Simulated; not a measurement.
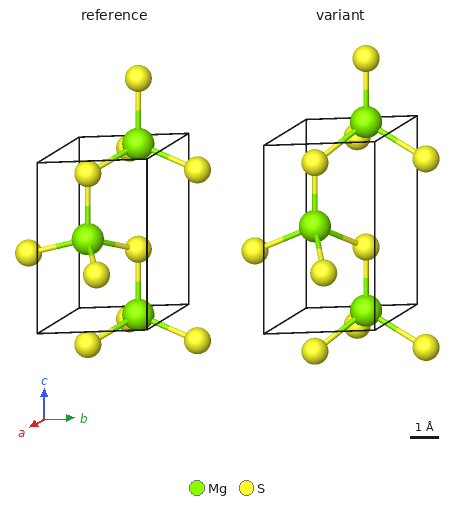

Left: a symmetric starting cell of MgS. Right: the same structure after one change, at the same scale. A ball-and-stick model of the cell of the calculation, seen slightly off an axis.

The calculation used DFT PBE, scalar-relativistic, plane waves, PAW. (plane-wave cutoff 420 eV; k-point mesh 6 × 6 × 4; occupations gaussian; smearing width 0.02 eV; no spin polarisation)

**What distinguishes the right structure from the left one?**

The cell is strained by +10.3 % along c and +1.3 % across it (volume +13.3 %) and atoms are displaced by 0.17 Å relative to the cell. No relaxation follows. The starting cell wasn't computed here and needn't be at equilibrium, so the pressure needn't be due to the change alone.

**What does the change do?**

The pressure is −4.4 GPa (not all of it need come from the change, since the unchanged cell can be under pressure at this level too). The largest forces, 1.1 eV/Å, act on Mg and S. The forces point straight back along the displacements (cosine −1.00). Near-neighbour distances before and after: Mg–S 2.447 → 2.629 Å, Mg–S 2.467 → 2.391 Å. The space group stays P6_3mc (No. 186).

The PBE single point behind this (4 atoms in its input) took 5.2 s on one thread (processor not recorded). Command: `dft run input.yaml --threads 1 --pin off --max-ram 1331MiB --backend cpu --events-out ev --progress --plain --runs-dir out`. The program was a development build.
